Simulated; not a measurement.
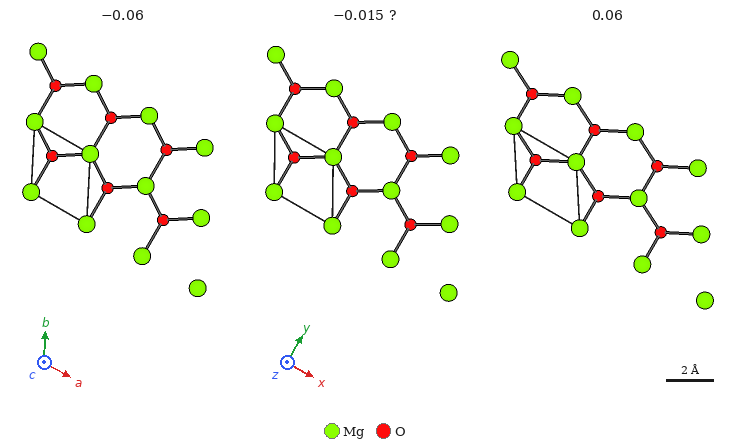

A crystal of MgO (P-6m2): the cell is strained along x and oppositely along y, with the atoms kept at their fractional coordinates. x, y and z are the Cartesian axes of the input. A ball-and-stick model of the cell of the calculation, repeated 3 × 2 × 2 with one cell outlined, seen along the c axis.

Computed with DFT PBE, scalar-relativistic, plane waves, PAW. (plane-wave cutoff 420 eV; k-point mesh 12 × 12 × 8; occupations gaussian; smearing width 0.05 eV; no spin polarisation). Energies (free energies at the smearing named) are counted from the relaxed crystal.

| strain | E − E(ref) (meV/atom) |
| --- | --- |
| −0.0600 | 58.4 |
| −0.0450 | 32.0 |
| −0.0300 | 13.9 |
| −0.0150 | ? |
| 0.0000 | 0.0 |
| 0.0150 | 3.2 |
| 0.0300 | 12.6 |
| 0.0450 | 27.6 |
| 0.0525 | 37.1 |
| 0.0600 | 47.9 |

Fill in the missing row.

A straight line between the two neighbours gives 7.0 meV/atom. A cubic through the four nearest rows (−0.0450, −0.0300, 0.0000, 0.0150) gives, with Lagrange weights, (−0.1667)(32.0) + (0.6667)(13.9) + (0.6667)(0.0) + (−0.1667)(3.2) = 3.4 meV/atom. The calculation gives 3.4 meV/atom, so the cubic is right to the digits shown and the straight line 3.6 meV/atom too high, as the curve bends upwards here.

The whole profile:

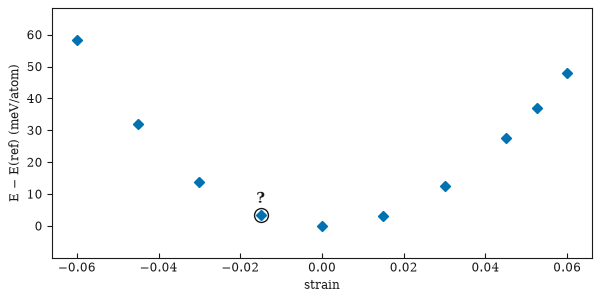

Cost: 10 of the runs behind this (PBE single point; inputs of 2 atoms) needed 1 to 3 s of wall time each (median 2.2 s), on one thread of Intel Xeon 6975P-C (Granite Rapids). Launch command: `dft run input.yaml --threads 1 --pin off --max-ram 2560MiB --backend cpu --events-out ev --progress --plain --runs-dir out`. The hosts were shared with other jobs. The program was a development build.
